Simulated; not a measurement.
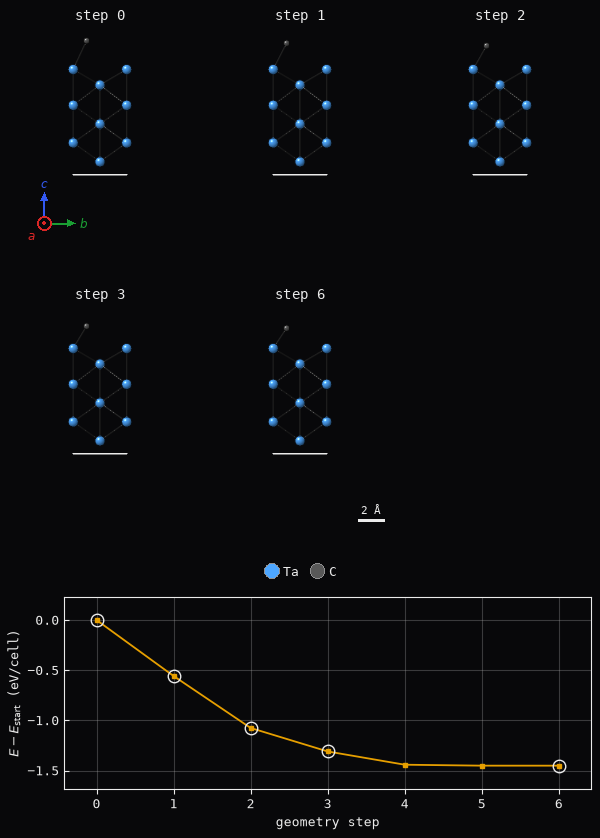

Frames of a constrained relaxation of a slab of composition Ta₆C (cut from the Fm-3m phase), marked on the history of the run. A ball-and-stick model of the 2 × 1 repeat of the cell, outlined in the plane, without the vacuum, seen along the a axis.

Case: C over the place (0/4, 1/4) of the surface cell, its height relaxed. The slab is the (1 1 0) face of Ta with C on it. 6 atoms are held fixed.

Computed with DFT PBEsol, scalar-relativistic, plane waves, PAW. Set-up: plane-wave cutoff 420 eV; k-point mesh 10 × 7 × 1; occupations gaussian; smearing width 0.1 eV; no spin polarisation; dipole correction; atoms relaxed in a fixed cell; force threshold 0.02 eV/Å; at most 25 steps.

Q: What happens along the run?

A: The energy falls by 1.451 eV per cell of the calculation in 6 geometry steps. The largest force component left free by the constraints goes from 2.8 to 0.0023 eV/Å. The C atom moves most: 0.66 Å along the normal (−c). Ta stays in place. The lattice vectors keep their values. Among the contacts that change: C–Ta 2.471 → 1.891 Å. Cost: 2.4 min on 2 threads of Arm Neoverse V2, with other jobs on the host, peak memory 0.68 GiB. From step 0 to 1: the C atom moves most (0.20 Å), energy −0.558 eV per cell of the calculation. From step 1 to 2: the C atom moves most (0.19 Å), energy −0.518 eV per cell of the calculation. From step 2 to 3: the C atom moves most (0.12 Å), energy −0.234 eV per cell of the calculation. From step 3 to 6: the C atom moves most (0.16 Å), energy −0.142 eV per cell of the calculation.

Limits of the set-up: the periodic images lie only 3.0 Å apart, so the values are limited by the cell's size.
